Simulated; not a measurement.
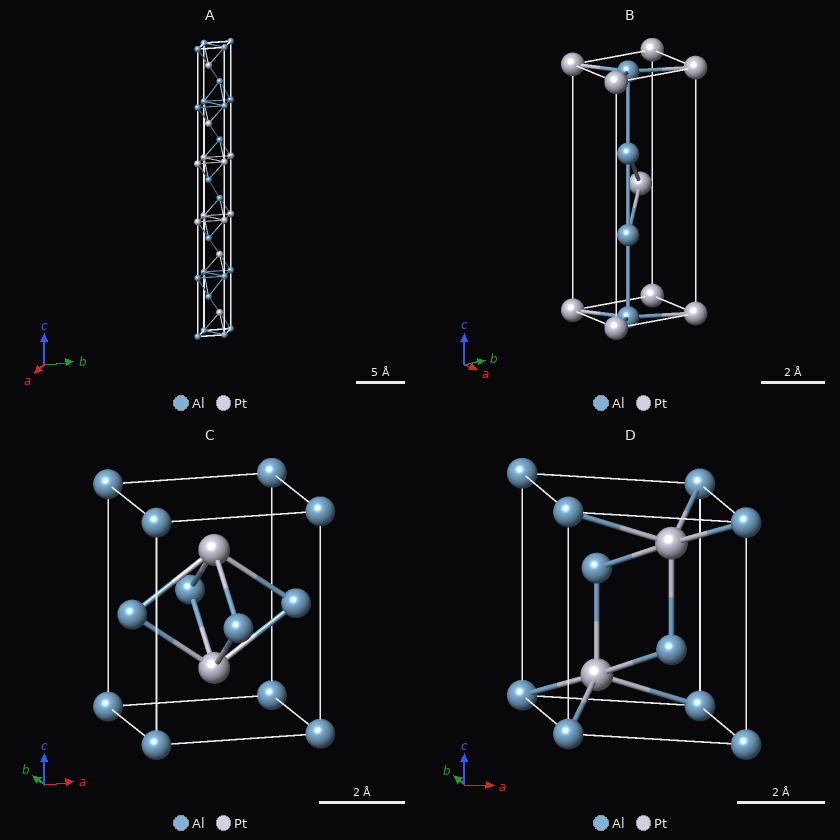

Four structures of Al3Pt2, each relaxed to rest (conventional cells in solid outline, small ones repeated, each panel with its own scale). Method: DFT PBE, scalar-relativistic, plane waves, PAW, without spin polarisation.

Name the structure in each panel.

A: 15 atoms a cell on a rhombohedral (trigonal R) lattice, R-3m; B: 5 atoms a cell on a primitive hexagonal lattice, P-6m2; C: 5 atoms a cell on a primitive tetragonal lattice, P4/mmm; D: 5 atoms a cell on a primitive hexagonal lattice, P-3m1.

Which of these is lowest in energy, and how far above it do the others lie?

D, then A (+344 meV/atom), C (+526 meV/atom) and B (+926 meV/atom), energies at zero smearing.

Collect the results in a table.

| panel | structure | E − E(lowest) (meV/atom) | volume (Å³/atom) | gap (eV) |
| --- | --- | --- | --- | --- |
| D | P-3m1 | 0 | 16.3 | metal |
| A | R-3m | 344 | 15.5 | metal |
| C | P4/mmm | 526 | 17.7 | metal |
| B | P-6m2 | 926 | 21.5 | metal |

Some of these may be structure types tried for this composition rather than known phases, and the most stable form need not be among them. Gaps are taken on the k-mesh, the band path or extra points of each run.

Run times: 4 timed runs behind this (PBE cell relaxation; inputs of 5 atoms) needed 28 to 72 s of wall time each, on one thread of Arm Neoverse V2 or Intel Xeon 6975P-C (Granite Rapids). Launch command: `dft run input.yaml --threads 1 --pin off --max-ram 2560MiB --backend cpu --events-out ev --progress --plain --runs-dir out`. The hosts were shared, and the program was a development build.
